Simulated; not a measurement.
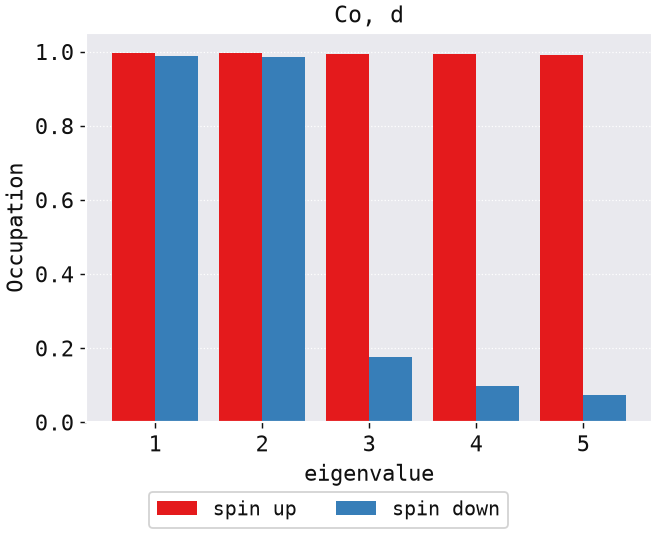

Describe the figure.

Eigenvalues of the local occupation matrix of the d shell (Löwdin-orthogonalised atomic projectors). System: BaCoS₂, space group Cmme (No. 67), 8 atoms in the cell. Level of theory: DFT with r2SCAN, PAW plane waves, Ueff = 4.38 eV on Co d, spin-polarised, 5×5×3 k mesh, 500 eV cutoff, Fermi-Dirac smearing of 0.01 eV.

Counting eigenvalues over 0.6 as filled, Co has 7 filled d states (d⁷), 5 up and 2 down, high spin; the eigenvalues sum to 7.3. The small eigenvalues come from mixing with neighbours' orbitals.

Time and hardware: the run behind this (8 atoms in its input) took 2.2 min of wall time on one thread (processor not recorded). The program was a development build.
